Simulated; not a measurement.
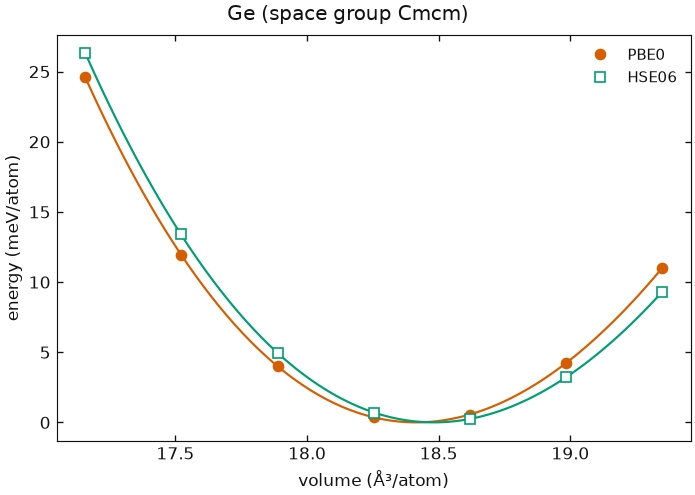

The picture above shows the energy against volume, with one curve for each functional, for Ge (space group Cmcm).

Calculation: plane-wave DFT, no spin polarisation; energies at scaled volumes of the given cell, shape and fractions fixed, counted from the fit's minimum, third-order Birch-Murnaghan fit. All runs: no spin polarisation.

k mesh 6×6×4; occupations Fermi–Dirac; smearing width 0.05 eV; potentials built-in PAW; wave cutoff 420 eV; density cutoff 1680 eV.

Order the curves by fitted equilibrium volume, smallest first.

PBE0 18.414, HSE06 18.482 Å³/atom.

Order the curves by fitted bulk modulus, smallest first.

HSE06 78.9, PBE0 81.1 GPa.

Keep in mind: the atomic fractions, and in a volume scan the shape, are frozen while scaling, which makes layered, chain and framework solids too stiff.

Timing: 16 timed runs behind this (inputs of 2 atoms) took 15 s to 4.4 min of wall time each (median 33 s), on 2 threads of AMD EPYC 7R13 (Zen 3) or Intel Xeon at 2.7 GHz, plus one NVIDIA H100 GPU for 7 of the runs. The hosts were shared with other jobs. The program was a development build.
